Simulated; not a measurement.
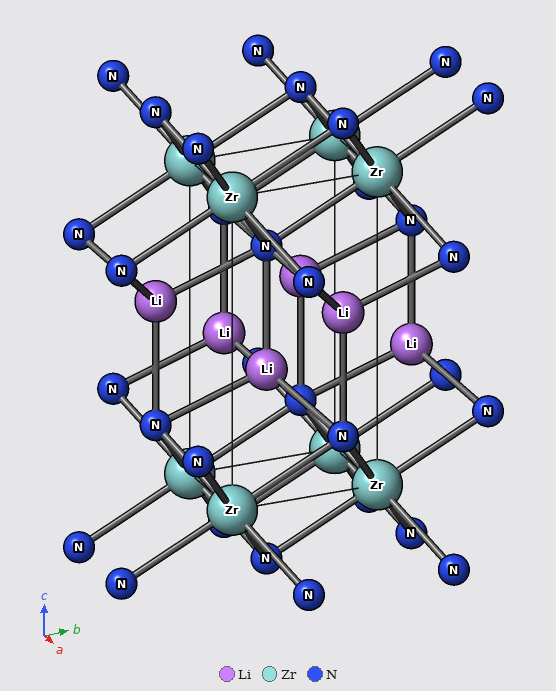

We look at a ball-and-stick model of the crystal slightly off an axis. The parallelepiped is the conventional unit cell. Bonds that leave the box are completed with the atoms at their other ends.

Li$_{2}$ZrN$_{2}$, CaAl₂Si₂ type, space group P-3m1 (No. 164), a = 3.347 Å, b = 3.347 Å, c = 5.428 Å, α = 90.00°, β = 90.00°, γ = 120.00°. The cell started as a structure listed in the Materials Project. The cell was then strained or its atoms displaced on purpose. It was the input of a calculation with the program.

This one geometry was computed with an electronic-structure code (DFT, plane waves, PAW) at three levels of theory: HSE06, PBE and r2SCAN. It was relaxed with r2SCAN and then strained.

> Which level gives the highest pressure at this volume, and what does that say about its equilibrium volume?

Highest: PBE (-4.5 GPa), which points to the largest equilibrium volume. Lowest, with the smallest volume: HSE06 (-8.4 GPa). Levels within 0.5 GPa of each other can't be told apart.

> How does the band gap change with the level of theory?

PBE: a gap of 1.84 eV, indirect; r2SCAN: a gap of 2.22 eV, indirect; HSE06: a gap of 2.87 eV, indirect.

> Collect the results in a table.

| level | cutoff (eV) | k-mesh of the run's cell | gap (eV) | pressure (GPa) |
| --- | --- | --- | --- | --- |
| HSE06 | 420 | 6×6×4 | 2.87 | -8.4 |
| PBE | 420 | 12×12×6 | 1.84 | -4.5 |
| r2SCAN | 500 | 12×12×6 | 2.22 | -6.3 |

Gaps are taken on the k-mesh, the band path or extra points of each run.

Wall time of the runs with 5 atoms in the input: PBE single point, 1.8 s; r2SCAN single point, 4.3 s; HSE06 single point, 42 s. They ran on 4 threads of Arm Neoverse V1. Launch command: `dft run input.yaml --threads 4 --pin off --max-ram 4608MiB --backend cpu --events-out ev --progress --plain --runs-dir out`. The times give a sense of scale, and aren't a controlled comparison. The hosts were shared with other jobs. The program was a development build.
